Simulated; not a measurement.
**Band-structure calculation of Zn$_{2}$SiH$_{2}$O$_{5}$ (part 2 of 2)**

Continued. System: Zn$_{2}$SiH$_{2}$O$_{5}$ (20 atoms in the cell). Method: DFT PBEsol, scalar-relativistic, plane waves, PAW, no spin polarisation; cutoff 420 eV, 6×6×6 k-mesh, Gaussian smearing of 0.02 eV. The structure derives from an entry of the Crystallography Open Database.

Output, continued
```
  k-point 2: bands = ["-15.8534", "-15.5702", "-15.1062", "-14.6639", "-14.6503", "-14.3492", "-14.1225", "-14.0102", "-13.9664", "-13.9517", "-4.6268", "-3.2627", "-3.1269", "-3.0205", "-2.6910", "-2.5885", "-2.4344", "-2.2637", "-2.0597", "-1.9786", "-1.9098", "-1.8173", "-1.7340", "-1.7101", "-1.6696", "-1.5828", "-1.4696", "-1.2545", "-1.0518", "-0.9642", "-0.8259", "-0.7840", "-0.7176", "-0.6796", "-0.6222", "-0.5979", "-0.3696", "-0.3163", "-0.1061", "0.0883", "0.3010", "0.4715", "0.6530", "0.6963", "0.8909", "1.0565", "1.1796", "1.4460", "1.7365", "1.8586", "2.0089", "2.0177", "2.1404", "2.1929", "2.3724", "2.4874", "2.5496", "2.7376", "2.7767", "2.9100", "7.0714", "8.6541", "9.7157", "11.0062", "11.1151", "11.4091", "11.8351", "12.0271", "12.2888", "12.5059", "12.5625", "12.8209", "12.9987", "13.2108", "13.2910", "13.3841", "13.6828", "13.9762", "14.0963", "14.4772", "14.6254", "14.7216", "15.1500", "15.3504", "15.6236", "15.7794", "15.9592", "16.3285", "16.5490", "16.6379", "17.2508", "17.5357", "18.4970", "18.6001", "18.9345", "19.1958", "19.3909", "19.9826", "20.0729", "20.2462", "20.4162", "20.7545", "21.1192", "21.3227", "21.5150", "22.0762", "22.3184", "22.5470", "22.8503", "22.9109"]
  k-point 45: bands = ["-15.7792", "-15.5681", "-15.2414", "-14.6854", "-14.6674", "-14.2691", "-14.1705", "-13.9744", "-13.9453", "-13.9364", "-4.6748", "-3.3105", "-3.1369", "-3.0769", "-2.5478", "-2.5294", "-2.4055", "-2.2640", "-2.0757", "-1.9692", "-1.8628", "-1.8402", "-1.7261", "-1.6840", "-1.6005", "-1.5988", "-1.5120", "-1.2282", "-1.1955", "-0.8913", "-0.8205", "-0.8114", "-0.7335", "-0.6627", "-0.6163", "-0.5853", "-0.5773", "-0.1344", "-0.1283", "0.2381", "0.2502", "0.4707", "0.6419", "0.6647", "1.0312", "1.2476", "1.2552", "1.2610", "1.3943", "1.4056", "2.0487", "2.0684", "2.2065", "2.2128", "2.3679", "2.4161", "2.7291", "2.7533", "2.8212", "2.9610", "8.1883", "8.3256", "9.1443", "9.6825", "10.7744", "11.6540", "12.0977", "12.1152", "12.4288", "12.5175", "12.8542", "13.0100", "13.1653", "13.4123", "13.7497", "13.7593", "13.7597", "13.7894", "14.1211", "14.2957", "14.7059", "14.7263", "14.7719", "15.3332", "15.5776", "15.6527", "15.7940", "16.3289", "16.6728", "17.0239", "17.0261", "18.0600", "18.3507", "18.6272", "19.0067", "19.0102", "19.3622", "19.9742", "20.1347", "20.2094", "20.2275", "20.3838", "21.2467", "21.5943", "21.7597", "22.1834", "22.2176", "22.6383", "22.7145", "22.8293"]
--- Löwdin populations: 20 sites ---
  site symbol       q [e]
     0     Zn     10.5000
     1     Zn     10.5000
     2     Zn     10.5000
     3     Zn     10.5000
     4     Si      2.3917
     5     Si      2.3917
     6      H      0.6130
     7      H      0.6130
     8      H      0.6073
     9      H      0.6073
    10      O      7.0154
    11      O      7.0154
    12      O      7.0154
    13      O      7.0154
    14      O      7.0028
    15      O      7.0028
    16      O      6.9681
    17      O      6.9681
    18      O      6.8132
    19      O      6.7200
  spilling = 0.010330 (of n_electrons = 120.000000)
```

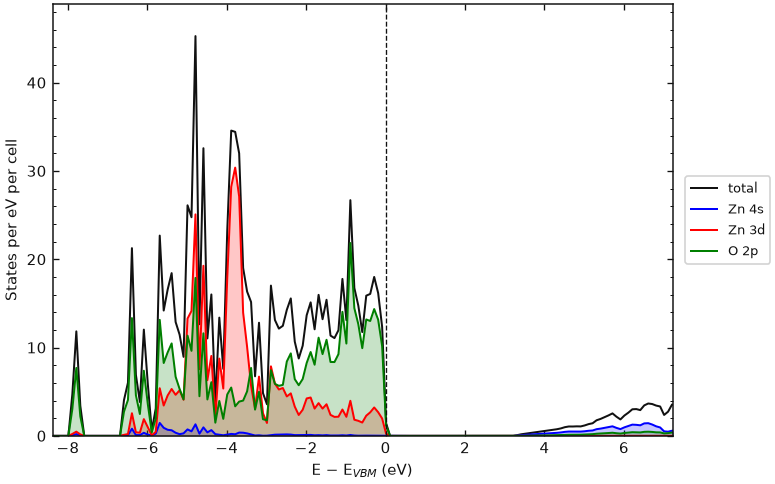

Fig. 1: Density of states (projected on Löwdin-orthogonalised atomic shells), with energies from the valence-band top. There is a gap of 3.22 eV on the k-point mesh.

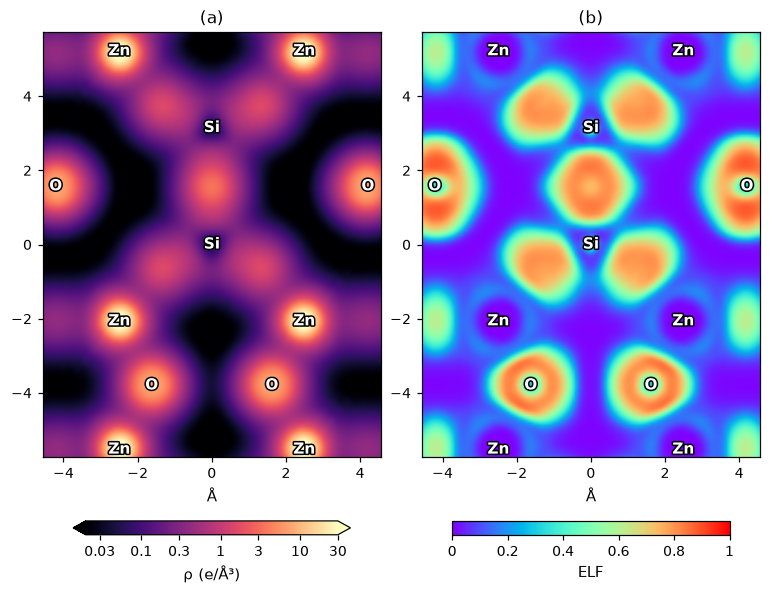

Fig. 2: (a) valence charge density (pseudo); (b) electron localisation function on the (001) plane of the conventional cell. Zn–O (1.94 Å): ρ at the midpoint is about 0.65 e/Å³; the ELF is about 0.25 at the midpoint. Away from the nuclei the density in this plane falls to 0.008 e/Å³ at its lowest. The fields are those of the smooth PAW valence density.

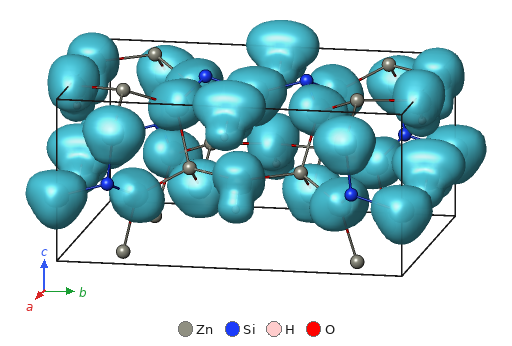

Fig. 3: Isosurface of the electron localisation function at 0.7 (cyan), seen slightly off an axis. Core shells and regions of very low density are left out. Sticks mark near contacts. The outline is the cell set on symmetry axes. Along the contacts the grid gives the following. O–H (0.98 Å): the ELF climbs to about 1 towards the hydrogen, as it does in any bond to H; a covalent bond by its length. Si–O (1.63 Å): the ELF peaks at about 0.85 between the atoms, which marks a shared but strongly polarised pair.

This output came from the following input.

Input file
```yaml
crystal:
  lattice:
    - [-4.2103004243, 5.3715529142, 2.5313613925]
    - [4.2103004243, -5.3715529142, 2.5313613925]
    - [4.2103004243, 5.3715529142, -2.5313613925]
  atoms:
    - { symbol: Zn, position: [0.1636401429, 0.2065524769, 0.3649493676] }
    - { symbol: Zn, position: [0.8416031093, 0.7986907754, 0.6350506324] }
    - { symbol: Zn, position: [0.1636401429, 0.7986907754, 0.957087666] }
    - { symbol: Zn, position: [0.8416031093, 0.2065524769, 0.042912334] }
    - { symbol: Si, position: [0.656146446, 0.5098341014, 0.1463123445] }
    - { symbol: Si, position: [0.3635217569, 0.5098341014, 0.8536876555] }
    - { symbol: H, position: [0.1791380066, 0.5592104179, 0.3800724113] }
    - { symbol: H, position: [0.1791380066, 0.7990655953, 0.6199275887] }
    - { symbol: H, position: [0.6534488082, 0.0638089273, 0.4103601191] }
    - { symbol: H, position: [0.6534488082, 0.2430886892, 0.5896398809] }
    - { symbol: O, position: [0.8427989611, 0.7977194793, 0.3673971057] }
    - { symbol: O, position: [0.4303223736, 0.4754018554, 0.6326028943] }
    - { symbol: O, position: [0.8427989611, 0.4754018554, 0.0450794818] }
    - { symbol: O, position: [0.4303223736, 0.7977194793, 0.9549205182] }
    - { symbol: O, position: [0.3541137264, 0.1905048967, 0.1636088296] }
    - { symbol: O, position: [0.0268960671, 0.1905048967, 0.8363911704] }
    - { symbol: O, position: [0.0274094486, 0.3348347296, 0.307425281] }
    - { symbol: O, position: [0.0274094486, 0.7199841676, 0.692574719] }
    - { symbol: O, position: [0.6014831042, 0.6014831042, 0.0] }
    - { symbol: O, position: [0.5286171988, 0.0286171988, 0.5] }
basis:
  ecutwfc: 420
kpoints:
  mp_grid: { grid: [6, 6, 6] }
  band_path:
    path:
      - [[0.0, 0.0, 0.0], [-0.5, 0.5, -0.5], [-0.59640875, 0.59640875, -0.40359125]]
      - [[-0.40359125, 0.40359125, 0.40359125], [0.0, 0.0, 0.0], [-0.30551989, -0.30551989, 0.30551989]]
      - [[-0.69448011, 0.30551989, -0.30551989], [-0.5, 0.5, -0.5]]
      - [[0.0, 0.0, 0.0], [-0.5, 0.0, 0.5], [-0.75, 0.25, 0.25], [-0.5, 0.0, 0.0], [0.0, 0.0, 0.0], [-0.5, 0.5, 0.0], [-0.75, 0.25, 0.25]]
    npoints: 10
hamiltonian:
  xc: pbesol
scf:
  occupations: { method: gaussian, width: 0.02 }
  n_extra_bands: 50
output:
  forces: true
  stress: true
  eigenvalues: true
  populations: true
  dos: { projected: true, de: 0.02, nscf_kmesh: { grid: [9, 9, 9] } }
  bader: false
  write_density: true
  write_potential: true
  elf: true
  volumetric_format: npy
```

Run as:
```bash
dft run input.yaml --threads 8 --pin off --max-ram 22528MiB --backend cpu --events-out ev --progress --plain --runs-dir out
```

Key numbers

- outcome: converged
- space group (tolerance 0.01 Å): Imm2 (44)
- electrons treated: 120
- free energy: −20047.3950 eV
- Fermi energy: 4.685 eV
- gap on the k-point mesh: 3.22 eV
- gap on the band path: 3.21 eV
- pressure: 0.00 GPa
- largest force (length of the vector): 0.004 eV/Å
- hardware: 8 threads of Intel Xeon @ 2.50GHz (Skylake/Cascade Lake), 189 GiB of memory available, shared host
- wall time: 1.8 min (CPU time 14 min)
- peak memory: 2.9 GiB
